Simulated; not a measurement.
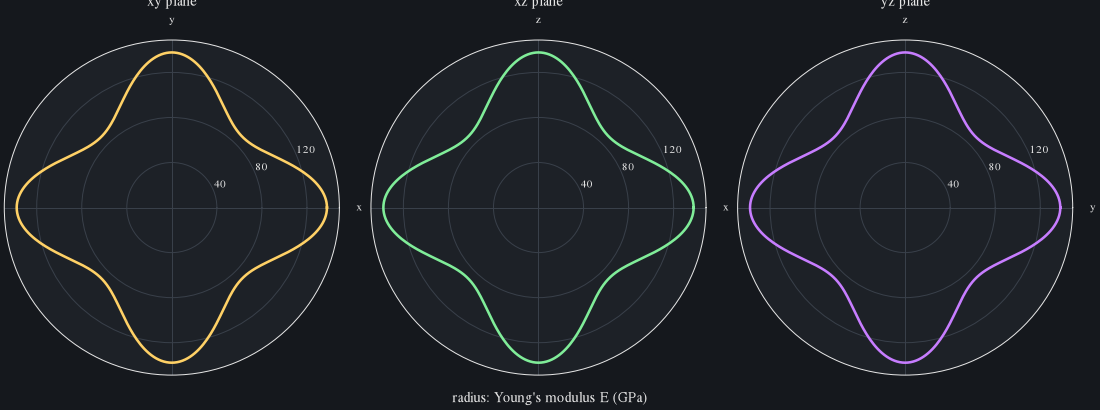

The picture above shows the Young's modulus as a function of direction in the xy, xz and yz planes.

Computed with an electronic-structure code: plane-wave DFT, no spin polarisation; elastic constants in Voigt order on the axes of the given cell. Level: LDA.

Question: For which of these solids was it computed?
A. CaF₂, Fm-3m (No. 225), 13.6 Å³/atom
B. ZnSe, F-43m (No. 216), 22.8 Å³/atom
C. GaP, F-43m (No. 216), 20.2 Å³/atom

Answer: A, CaF₂: E along x, y, z: 138, 138, 138 GPa. The others give: ZnSe, E along x, y, z: 53.7, 53.7, 53.7 GPa; GaP, E along x, y, z: 101, 101, 101 GPa.

For CaF₂, limits of the calculation: cell stressed by over 3 GPa.

For ZnSe, limits of the calculation: cell stressed by over 3 GPa.

Cost: 3 timed runs behind this (LDA elastic-constant; inputs of 2 to 3 atoms) needed 5.7 to 25 s of wall time each, on 2 threads of various Arm Neoverse and Intel Xeon processors. The hosts were shared, so the times are rough. The program was a development build.
